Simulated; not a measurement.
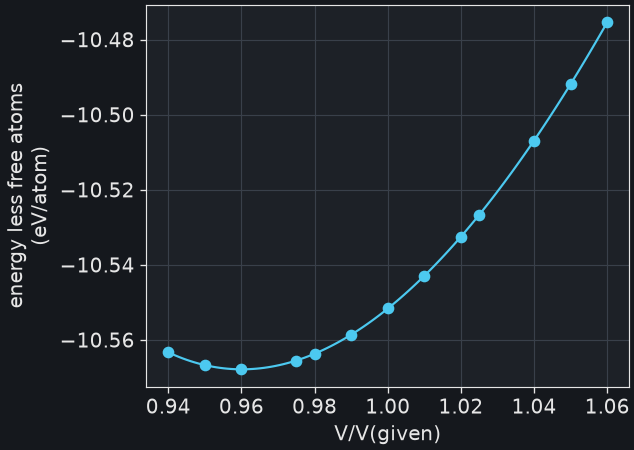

The picture above shows the energy less free atoms against V/V(given) for Nb, space group Fm-3m (No. 225).

Starting cell:
```xyz
1
Lattice="0.0000 2.1150 2.1150 2.1150 0.0000 2.1150 2.1150 2.1150 0.0000" Properties=species:S:1:pos:R:3 pbc="T T T"
Nb    0.0000    0.0000    0.0000
```

How it was computed, with an electronic-structure code: periodic Kohn-Sham DFT of a crystal at fixed atoms, scaled to the stated factor times the given cell; pressure positive in compression, energy less spherical unpolarised free atoms. Level: PBEsol.

```csv
setting,value
method,all-electron LAPW
relativity,scalar
k mesh,13×13×13
occupations,Fermi–Dirac
smearing width,0.08 eV
basis error target,0.25 (meV/atom)
nucleus,Gaussian
```

V(given) is 18.92 Å³/atom.

From this curve and the settings, what does the calculation give for the pressure at the same points?

The pressure falls from 3.9 GPa at V/V(given) 0.940 to −14.5 GPa at 1.060, and changes sign near 0.960.

```json
{"V/V(given)": "0.940", "pressure (GPa)": "3.9"}
{"V/V(given)": "0.950", "pressure (GPa)": "1.9"}
{"V/V(given)": "0.960", "pressure (GPa)": "0.0"}
{"V/V(given)": "0.975", "pressure (GPa)": "-2.6"}
{"V/V(given)": "0.980", "pressure (GPa)": "-3.5"}
{"V/V(given)": "0.990", "pressure (GPa)": "-5.1"}
{"V/V(given)": "1.000", "pressure (GPa)": "-6.6"}
{"V/V(given)": "1.010", "pressure (GPa)": "-8.1"}
{"V/V(given)": "1.020", "pressure (GPa)": "-9.5"}
{"V/V(given)": "1.025", "pressure (GPa)": "-10.2"}
{"V/V(given)": "1.040", "pressure (GPa)": "-12.1"}
{"V/V(given)": "1.050", "pressure (GPa)": "-13.3"}
{"V/V(given)": "1.060", "pressure (GPa)": "-14.5"}
```

Run times: 13 timed runs behind this needed 6 to 9.1 s of wall time each (median 7.2 s), on one thread of Arm Neoverse V2. Launch command: `dft run input.yaml --threads 1 --pin off --max-ram 3072MiB --backend cpu --events-out ev --progress --plain --runs-dir out`. The hosts were shared, so the times are rough. The program was a development build.
